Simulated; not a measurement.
System: Pt.

Input file:

```
crystal:
  lattice:
    - [2.693160272, 0.0, 0.0]
    - [-1.346580136, 2.332345212, 0.0]
    - [0.0, 0.0, 4.5819302342]
  atoms:
    - { symbol: Pt, position: [0.6666666667, 0.3333333333, 0.75] }
    - { symbol: Pt, position: [0.3333333333, 0.6666666667, 0.25] }
basis:
  ecutwfc: 420
kpoints:
  mp_grid: { grid: [18, 18, 10] }
hamiltonian:
  xc: lda
scf:
  occupations: { method: fermi_dirac, width: 0.15 }
output:
  forces: true
  stress: true
  eigenvalues: true
  write_density: true
  write_potential: true
  elf: true
  volumetric_format: npy
relax:
  adjacent_minimum: "off"
  f_tol: 0.001
  max_steps: 60
  cell: { stress_tol: 0.02, p_target: 22.0 }
```

Run with:

```sh
dft run input.yaml --threads 1 --pin off --max-ram 3072MiB --backend cpu --events-out ev --progress --plain --runs-dir out
```

Below, planes, directions and counts refer to the conventional cell (a = 2.67 Å, b = 2.67 Å, c = 4.53 Å, α = 90.00°, β = 90.00°, γ = 120.00°).

The fields are those of the relaxed geometry.

Space group P6₃/mmc; a cell that goes back to a database of computed crystals (as listed there, or changed since), not necessarily the ambient phase; computed pressure about 22 GPa in this cell.

Level of theory: DFT LDA, scalar-relativistic, plane waves, PAW.

Predict the valence pseudo-density and electron localisation function between the atoms.

Answer. Pt–Pt (2.67 Å): ρ at the midpoint is about 0.46 e/Å³; the ELF is about 0.30 at the midpoint (no shared electron pair shows on this line).

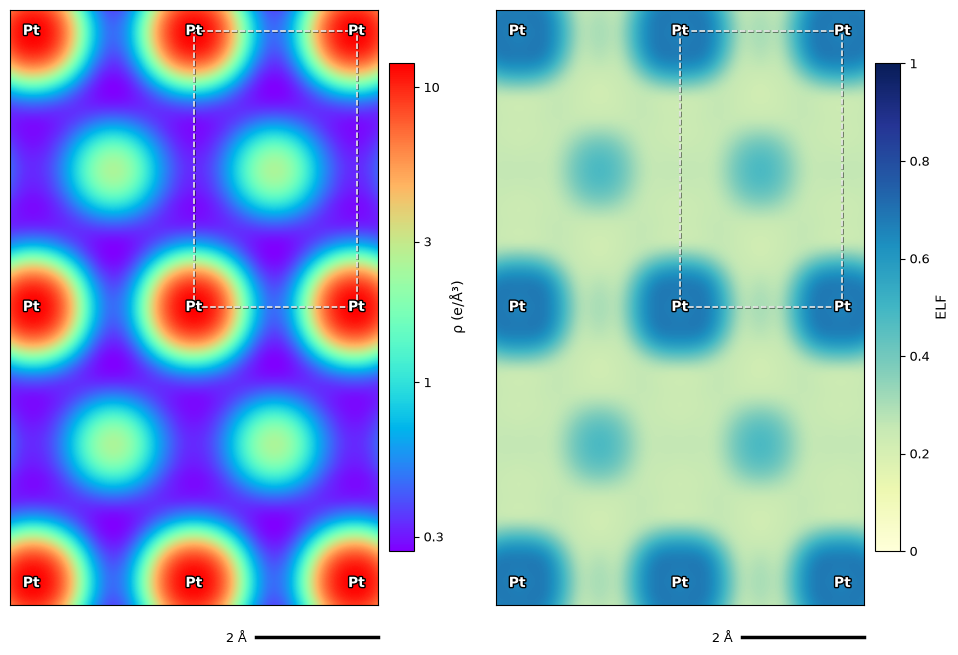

Computed valence pseudo-density and electron localisation function on the (010) plane of the conventional cell, in this order. Atoms just off the plane (Pt, 0.8 Å away) can leave unmarked features too.

Core electrons are frozen (PAW), and the valence fields are smoothed inside the atomic spheres.

Run time: the LDA cell relaxation behind this (2 atoms in its input) needed 49 s on one thread of AMD EPYC 7R43 (Zen 3), with a peak memory of 0.45 GiB. The host was shared, so the time is rough. The program was a development build.
